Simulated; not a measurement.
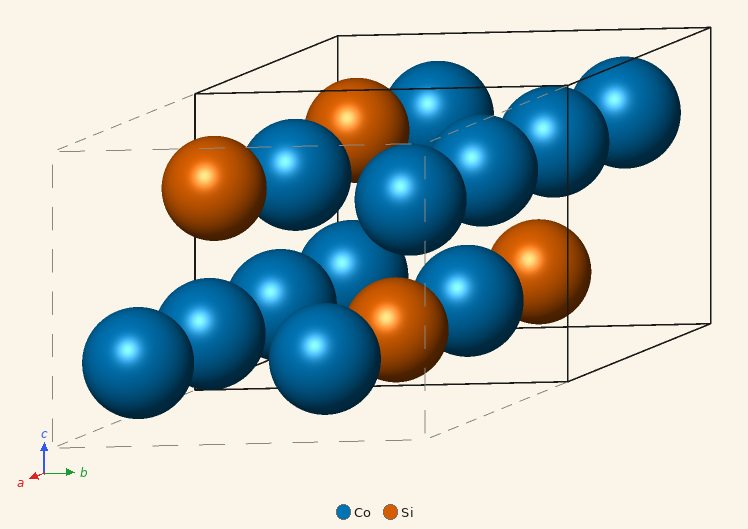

The crystal in a spheres-only representation, seen slightly off an axis. A 2×1×1 array of cells is drawn; the simulation cell has the solid edges.

Here is the input:
```yaml
crystal:
  lattice:
    - [4.8891302239, 0.0, 0.0]
    - [-2.4445651119, 4.2341109763, 0.0]
    - [0.0, 0.0, 3.9040737741]
  atoms:
    - { symbol: Co, position: [0.1664189026, 0.3328378052, 0.75] }
    - { symbol: Co, position: [0.6671621948, 0.8335810974, 0.75] }
    - { symbol: Co, position: [0.1664189026, 0.8335810974, 0.75] }
    - { symbol: Co, position: [0.8335810974, 0.6671621948, 0.25] }
    - { symbol: Co, position: [0.3328378052, 0.1664189026, 0.25] }
    - { symbol: Co, position: [0.8335810974, 0.1664189026, 0.25] }
    - { symbol: Si, position: [0.6500448276, 0.3000896552, 0.7997914979] }
    - { symbol: Si, position: [0.3333333333, 0.6666666667, 0.25] }
basis:
  ecutwfc: 420
kpoints:
  mp_grid: { grid: [12, 12, 10] }
hamiltonian:
  xc: pbesol
scf:
  occupations: { method: gaussian, width: 0.15 }
output:
  forces: true
  stress: true
  eigenvalues: true
```
Run as:
```sh
dft run input.yaml --threads 2 --pin off --max-ram 5120MiB --backend cpu --events-out ev --progress --plain --runs-dir out
```

The calculation used DFT PBEsol, scalar-relativistic, plane waves, PAW, with a basis cut at 420 eV, a 12×12×10 mesh of k-points, Gaussian smearing of 0.15 eV, no spin polarisation (a spin-restricted run, not always the ground state).

> Is the electronic structure metallic or gapped?

No gap: in this calculation bands cross the Fermi level.

> What is the computed pressure?

The computed pressure is 2.1 GPa (compressed: it would expand). The stress isn't hydrostatic: its largest component is 3.0 GPa in size.

Provenance: a structure listed in the Materials Project. The cell was then strained or its atoms displaced on purpose. It was run through an electronic-structure code as a DFT input.

At this level of theory the run's own cell isn't at rest (forces up to 2.6 eV/Å), so its distances can differ from those at equilibrium, the more so the softer the solid.

Time and hardware: the PBEsol single point behind this (8 atoms in its input) needed 33 s (wall time) on 2 threads of AMD EPYC 9R45 (Zen 5), with a peak memory of 1.6 GiB. The host was shared with other jobs. The program was a development build.
